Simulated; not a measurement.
Co

```
Co
1.0
     2.44562    0.00000    0.00000
    -1.22281    2.11797    0.00000
     0.00000    0.00000    7.93127
Co
4
Direct
  0.00000 0.00000 0.00000
  0.33333 0.66667 0.25000
  0.00000 0.00000 0.50000
  0.66667 0.33333 0.75000
```

Space group P6₃/mmc; a cell that goes back to a database of computed crystals (as listed there, or changed since), not necessarily the ambient phase; computed pressure about 3 GPa in this cell; spin-polarised.

These are results of DFT PBEsol, scalar-relativistic, plane waves, PAW, not measurements.

**Predict the valence pseudo-density, electron localisation function and spin density between the atoms.**

Co–Co (2.45 Å): ρ at the midpoint is about 0.36 e/Å³; the ELF is about 0.25 at the midpoint; no localised pair shows between them.
The largest spin moments sit on Co: +1.6 μB (×4) in one cell of 4 atoms: parallel main moments (a ferromagnetic arrangement) in this solution. The cell of the calculation (4 atoms) carries 6.4 μB of net spin moment.

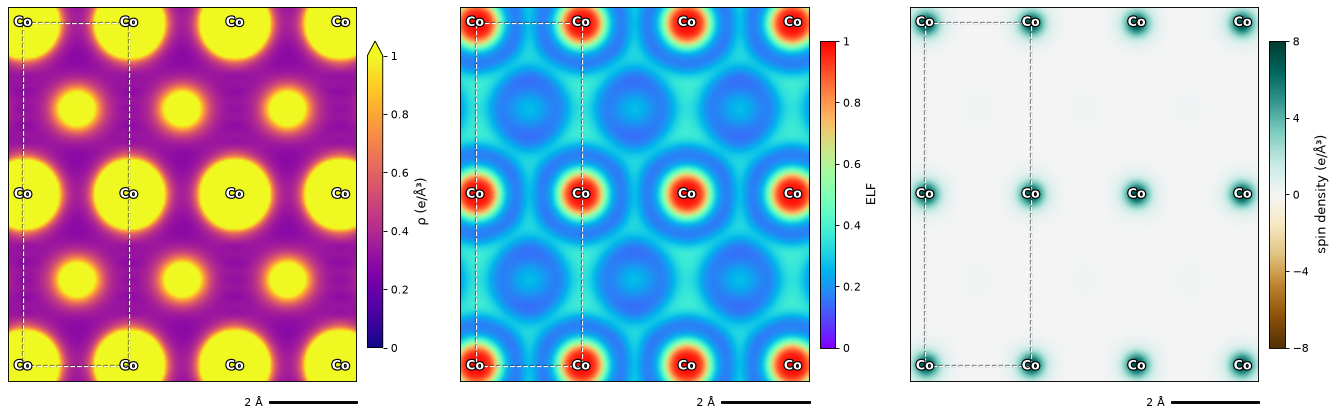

Computed valence pseudo-density, electron localisation function and spin density on the (100) plane of the conventional cell, in this order. Atoms just off the plane (Co, 0.7 Å away) can leave unmarked features too.

The run behind this (4 atoms in its input) took 3 min (wall time) on one thread of Arm Neoverse V2, with a peak memory of 0.67 GiB. The command was `dft run input.yaml --threads 1 --pin off --max-ram 2560MiB --backend cpu --events-out ev --progress --plain --runs-dir out`. The host was shared, so the time is rough. The program was a development build.
